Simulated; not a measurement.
Start from this file.

```xyz
8
Lattice="4.4184 0.0000 0.0000 0.0000 4.4184 0.0000 0.0000 0.0000 4.4184" Properties=species:S:1:pos:R:3 pbc="T T T"
Mn    1.6003    0.6089    3.8095
Mn    0.6089    3.8095    1.6003
Mn    3.8095    1.6003    0.6089
Mn    2.8181    2.8181    2.8181
Si    2.8918    3.7358    0.6826
Si    3.7358    0.6826    2.8918
Si    0.6826    2.8918    3.7358
Si    1.5266    1.5266    1.5266
```

What does this file describe?

Answer. It has the composition MnSi. Space group: P2_13 (No. 198). Lattice: primitive cubic. The cell comprises 4 formula units: 4 Mn, 4 Si. Mn is linked to seven Si at 2.24 to 2.46 Å. Si bonds to seven Mn at 2.24 to 2.46 Å. Some metal-metal contacts may not be counted. The bonds build a three-dimensional framework.

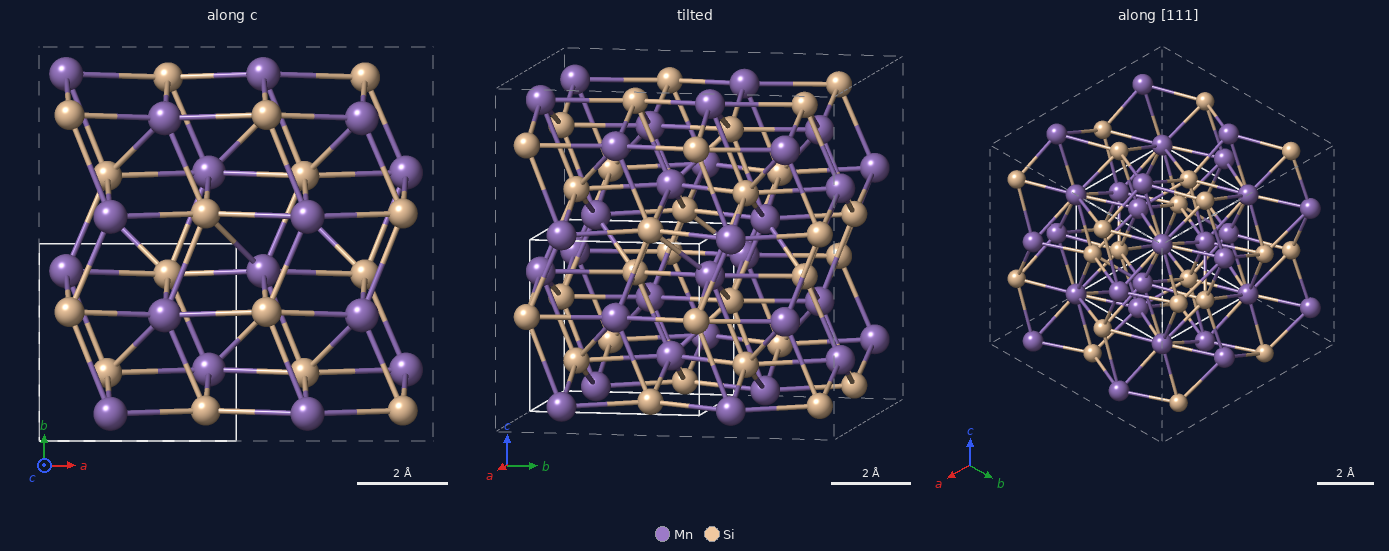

The crystal in a ball-and-stick representation, seen along the c axis, slightly off an axis and along [111]. The solid frame is a single conventional unit cell within a 2×2×2 block.

It goes back to a structure based on an entry of the Materials Project. The geometry comes from a coarse first relaxation with DFT LDA, scalar-relativistic, plane waves, PAW.

Cost: the LDA cell relaxation behind this (8 atoms in its input) needed 8 s (wall time) on 8 threads of AMD EPYC (Zen 3), with a peak memory of 0.51 GiB. The command was `dft run input.yaml --threads 8 --pin off --max-ram 20480MiB --backend cpu --events-out ev --progress --plain --runs-dir out`. The host was shared, and the program was a development build.
